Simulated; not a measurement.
```cif
data_structure
_symmetry_space_group_name_H-M 'P 1'
_symmetry_Int_Tables_number 1
_cell_length_a 6.7826
_cell_length_b 7.3349
_cell_length_c 7.3349
_cell_angle_alpha 90.566
_cell_angle_beta 116.242
_cell_angle_gamma 116.242
_cell_volume 283.84
loop_
_atom_site_label
_atom_site_type_symbol
_atom_site_fract_x
_atom_site_fract_y
_atom_site_fract_z
_atom_site_occupancy
Hf1 Hf 0.70837 0.94485 0.48779 1
Hf2 Hf 0.70837 0.44485 0.98779 1
Hf3 Hf 0.79163 0.01221 0.05515 1
Hf4 Hf 0.79163 0.51221 0.55515 1
Hf5 Hf 0.29163 0.55515 0.01221 1
Hf6 Hf 0.29163 0.05515 0.51221 1
Hf7 Hf 0.20837 0.48779 0.44485 1
Hf8 Hf 0.20837 0.98779 0.94485 1
O1 O 0.97665 0.13513 0.39234 1
O2 O 0.97665 0.63513 0.89234 1
O3 O 0.52335 0.60766 0.36487 1
O4 O 0.52335 0.10766 0.86487 1
O5 O 0.02335 0.36487 0.10766 1
O6 O 0.02335 0.86487 0.60766 1
O7 O 0.47665 0.89234 0.13513 1
O8 O 0.47665 0.39234 0.63513 1
O9 O 0.34842 0.80497 0.47633 1
O10 O 0.34842 0.30497 0.97633 1
O11 O 0.15158 0.52367 0.69503 1
O12 O 0.15158 0.02367 0.19503 1
O13 O 0.65158 0.69503 0.02367 1
O14 O 0.65158 0.19503 0.52367 1
O15 O 0.84842 0.97633 0.80497 1
O16 O 0.84842 0.47633 0.30497 1
```

Space group P2₁/c; a cell that goes back to a database of computed crystals (as listed there, or changed since), not necessarily the ambient phase.

All numbers below come from DFT PBE, scalar-relativistic, plane waves, PAW.

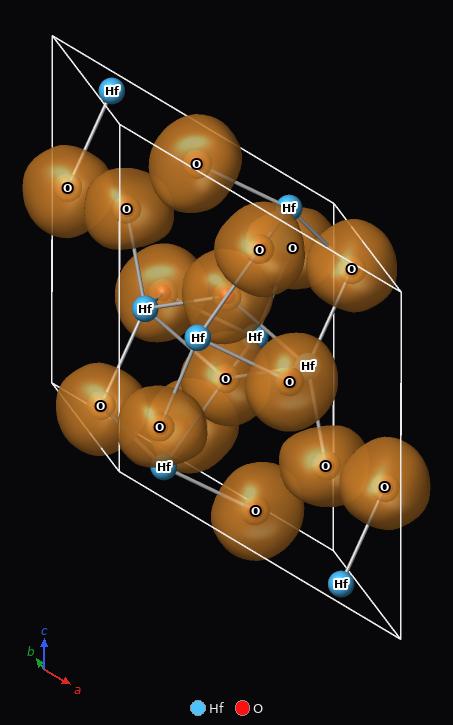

HfO₂. Isosurface of the electron localisation function at 0.6 (orange), seen slightly off an axis. Core shells and regions of very low density are left out. Sticks mark near contacts.

Q: Describe the localisation domains.

A: The ELF exceeds this value in 16 regions wrapped around O (the valence shell of each), counted in one cell of 24 atoms. Any copies at cell faces, edges or corners count once.

Values along some short contacts:
Hf–O (2.05 Å): the ELF peaks at about 0.85 in the valence shell of O, 0.6 Å from its nucleus, and drops to about 0.20 between the two atoms: no shared electron pair shows on this line. Hf–O (2.15 Å): the ELF peaks at about 0.85 in the valence shell of O, 0.6 Å from its nucleus, and drops to about 0.20 between the two atoms (no shared electron pair shows on this line).

Q: Does the calculation make it a metal, or give it a gap?

A: It is gapped, with a Kohn–Sham gap of 4.3 eV on the k-point mesh, an upper bound to the gap of this method.

The PBE single point behind this (24 atoms in its input) took 3 s on 8 threads of Arm Neoverse V1, with a peak memory of 0.96 GiB. Command: `dft run input.yaml --threads 8 --pin off --max-ram 16384MiB --backend cpu --events-out ev --progress --plain --runs-dir out`. The host was shared with other jobs. The program was a development build.
